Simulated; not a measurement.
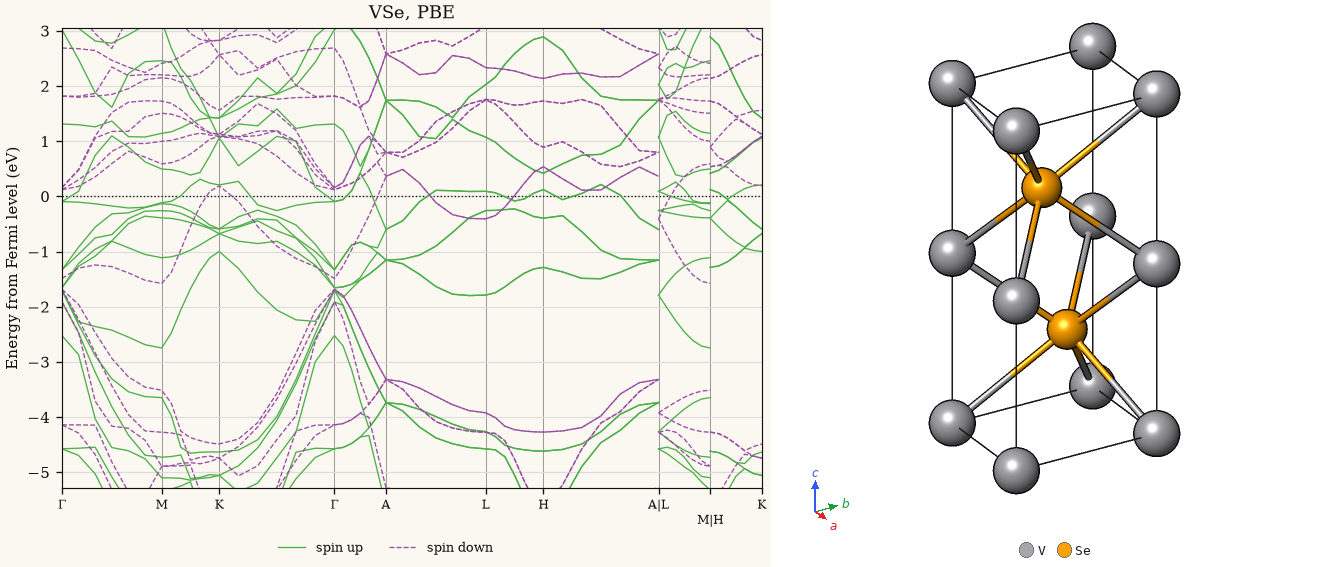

Band structure, beside the structure. Energies are counted from the Fermi level. The path has few k points, so lines between them are rough.

System: VSe, space group P6_3/mmc, 4 atoms in the cell, VSe type; a = 3.58 Å, b = 3.58 Å, c = 5.99 Å, α = 90.00°, β = 90.00°, γ = 120.00°.

DFT PBE, scalar-relativistic, plane waves, PAW, spin-polarised, 10×10×6 k mesh, 420 eV cutoff.

Does this material conduct, going by its bands?

A metal: bands cross the Fermi level along this path.

The cell is at 5 GPa in this functional.

Time and hardware: the PBE single point behind this (4 atoms in its input) took 6.9 min on 4 threads of Arm Neoverse V2, with a peak memory of 1.9 GiB. The host was shared with other jobs. The program was a development build.
